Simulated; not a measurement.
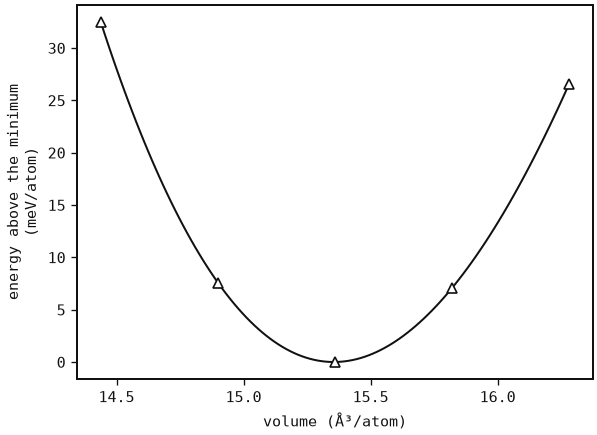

The figure shows the energy above the minimum against volume.

Calculation: third-order Birch-Murnaghan fit to density functional energies at scaled volumes of the given relaxed cell, shape and atoms relaxed at each volume (as far as symmetry leaves them free); energies count from the fitted minimum; plane waves with PAW datasets, Γ-centred k mesh. Level: PBEsol, no spin polarisation.

For which of these solids was it computed?
A. BaSn₅, P6/mmm (No. 191)
B. CsPbCl₃, Pm-3m (No. 221)
C. TiPd, Pm-3m (No. 221)

C, TiPd: energy above the minimum from 0.0 meV/atom to 32.5 meV/atom, V0 15.36 Å³/atom, B0 170 GPa. The others give: BaSn₅, energy above the minimum from 0.0 meV/atom to 15.0 meV/atom, V0 28.98 Å³/atom, B0 40.8 GPa; CsPbCl₃, energy above the minimum from 0.0 meV/atom to 11.2 meV/atom, V0 35.48 Å³/atom, B0 25 GPa.

Run times: 15 of the runs behind this (inputs of 2 to 6 atoms) took 2.1 s to 4.4 min of wall time each (median 6.2 s), on 1 to 2 threads of various Arm Neoverse and Intel Xeon processors. The hosts were shared, so the times are rough. The program was a development build.
